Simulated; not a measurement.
Input structure:

```xyz
6
Lattice="3.9185 0.0000 0.0000 -1.9593 3.3935 0.0000 0.0000 0.0000 9.8605" Properties=species:S:1:pos:R:3 pbc="T T T"
Ge    0.0000    0.0000    0.0128
Se    0.0000    2.2624    1.4235
Ge    1.9593    1.1312    3.2997
Se    0.0000    0.0000    4.7103
Ge    0.0000    2.2624    6.5865
Se    1.9593    1.1312    7.9972
```

**Interpret the file: composition, symmetry and coordination.**

Composition: GeSe. Space group R3m (No. 160), lattice rhombohedral (trigonal R). The cell comprises 3 formula units: 3 Ge, 3 Se. Each Ge has six Se in a distorted octahedral arrangement at 2.67 to 2.94 Å. Around each Se lie six Ge in a distorted octahedral arrangement at 2.67 to 2.94 Å. The bonds build a three-dimensional framework.

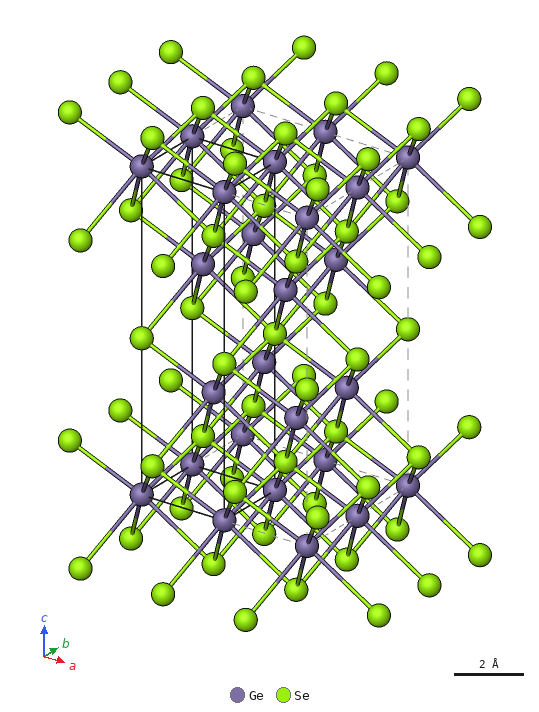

A ball-and-stick rendering, viewed slightly off an axis. Solid lines give the conventional unit cell, repeated here 2×2×1 times. Some atoms of the next cells are drawn as well.

The model was built from a structure listed in the Materials Project, with elements exchanged, so it need not be a known form of the compound. Earlier steps of the study may have refined or changed the cell and positions. A calculation with the program used it as input.

Time and hardware: the run behind this (2 atoms in its input, 2 SCF iterations) took 9.7 s of wall time on one thread of AMD EPYC 9R45 (Zen 5), with a peak memory of 0.48 GiB. Command: `dft run input.yaml --threads 1 --pin off --max-ram 2560MiB --backend cpu --events-out ev --progress --plain --runs-dir out`. The host was shared, so the time is rough. The program was a development build.
